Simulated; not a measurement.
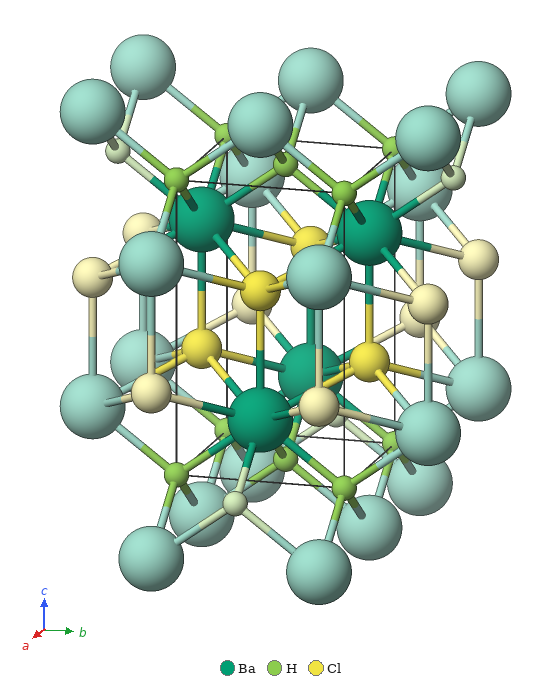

Structure drawing (ball-and-stick), viewed slightly off an axis. Lines trace the edges of the conventional unit cell. Periodic images bonded to atoms of the box are shown as well, in fainter colours.

BaHCl, PbFCl type, space group P4/nmm (No. 129), a = 4.147 Å, b = 4.147 Å, c = 7.238 Å, α = 90.00°, β = 90.00°, γ = 90.00°. It goes back to a structure based on an entry of the Crystallography Open Database. The cell was then strained or its atoms displaced on purpose. It went into a calculation with the program.

This one geometry was computed with an electronic-structure code (DFT, plane waves, PAW) at three levels of theory: HSE06, r2SCAN and PBE. It was relaxed with r2SCAN and then strained.

How does the band gap change with the level of theory?

PBE: a gap of 3.06 eV, direct; r2SCAN: a gap of 3.44 eV, direct; HSE06: a gap of 4.16 eV, direct.

Collect the results in a table.

| level | cutoff (eV) | k-mesh of the run's cell | gap (eV) | pressure (GPa) |
| --- | --- | --- | --- | --- |
| HSE06 | 420 | 4×4×2 | 4.16 | 5.8 |
| r2SCAN | 500 | 6×6×4 | 3.44 | 5.9 |
| PBE | 420 | 6×6×4 | 3.06 | 6.1 |

Gaps are taken on the k-mesh, the band path or extra points of each run.

Wall times with 6 atoms in the input: PBE single point, 1.8 s; r2SCAN single point, 3.9 s; HSE06 single point, 30 s. They ran on 4 threads of Arm Neoverse V2. Launch command: `dft run input.yaml --threads 4 --pin off --max-ram 4608MiB --backend cpu --events-out ev --progress --plain --runs-dir out`. Each time covers all that its run computed. The hosts were shared, and the program was a development build.
